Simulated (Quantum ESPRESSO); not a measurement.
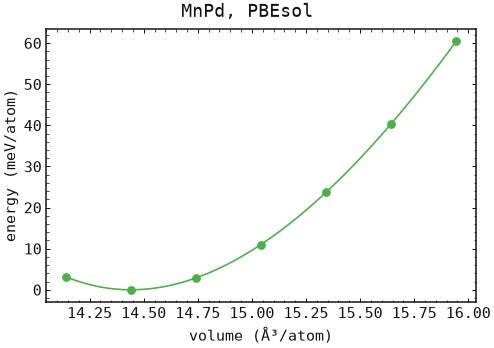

The picture above shows the energy against volume for MnPd, space group Pm-3m (No. 221).

Structure:
```xyz
2
Lattice="3.1101 0.0000 0.0000 0.0000 3.1101 0.0000 0.0000 0.0000 3.1101" Properties=species:S:1:pos:R:3 pbc="T T T"
Pd    1.5551    1.5551    1.5551
Mn    0.0000    0.0000    0.0000
```

How it was computed, with Quantum ESPRESSO 7.5: plane-wave DFT, collinear spins; energies at scaled volumes of the given cell, shape and fractions fixed, counted from the fit's minimum, third-order Birch-Murnaghan fit. Level: PBEsol, collinear spin.

- k mesh: 9×9×9
- occupations: Fermi–Dirac
- smearing width: 0.05 eV
- potentials: GBRV 1.5 PBEsol
- wave cutoff: 612.3 eV
- density cutoff: 4898 eV

This calculation gives: equilibrium volume 14.44 Å³/atom and bulk modulus 155 GPa.

Now Pd is replaced by Rh on all its sites, which gives MnRh in the same structure. How do these quantities change?

The equilibrium volume falls from 14.44 to 13.36 Å³/atom (−7.5 %) and the bulk modulus rises from 155 to 207 GPa (+34 %).

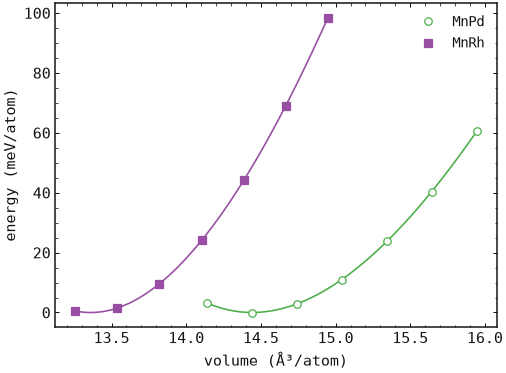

The two results together.

V0 and the bulk modulus come from third-order Birch–Murnaghan fits.

Cost: of two timed runs behind this (PBEsol equation of state; inputs of 2 atoms), the shorter took 66 s of wall time and the longer 1.8 min, on 2 MPI ranks of Intel Xeon 6975P-C (Granite Rapids) or Intel Xeon Platinum 8375C (Ice Lake). Launch command: `OMP_NUM_THREADS=1 mpirun -n 2 pw.x -nk 2 -in pw.in > pw.out`. The hosts were shared with other jobs.
